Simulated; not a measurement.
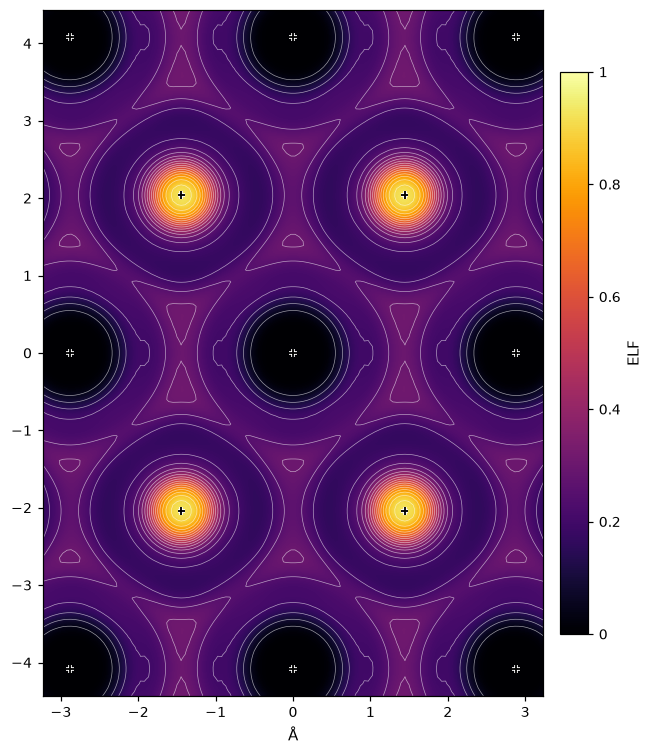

The ELF on a plane through atoms (crosses mark nuclei in the plane).

The calculation used DFT, PBEsol, PAW with the program's default frozen-core files, scalar-relativistic.

Candidates:
A. WC, a = 2.96 Å, b = 2.96 Å, c = 2.88 Å, α = 90.00°, β = 90.00°, γ = 120.00°. Space group P-6m2; computed pressure about −22 GPa in this cell.
B. ZnCu, a = 2.88 Å, b = 2.88 Å, c = 2.88 Å, α = 90.00°, β = 90.00°, γ = 90.00°. Space group Pm-3m; computed pressure about 3 GPa in this cell; computed without spin polarisation.
C. Li$_{3}$Pb, a = 4.73 Å, b = 4.73 Å, c = 6.82 Å, α = 90.00°, β = 90.00°, γ = 90.00°. Space group I4/mmm; changed on purpose from its base cell (zz strain of +2 %, PAW files); computed without spin polarisation.

Which system is this?

Candidate B: ZnCu on the (011) plane of the conventional cell, which holds Zn and Cu. Zn–Cu (2.50 Å): the ELF is about 0.25 at the midpoint (no shared electron pair shows on this line).

Run times: 3 timed runs behind this (inputs of 2 to 4 atoms) took 4.7 to 17 s of wall time each, on one thread of Arm Neoverse V1 or Arm Neoverse V2. The hosts were shared with other jobs. The program was a development build.
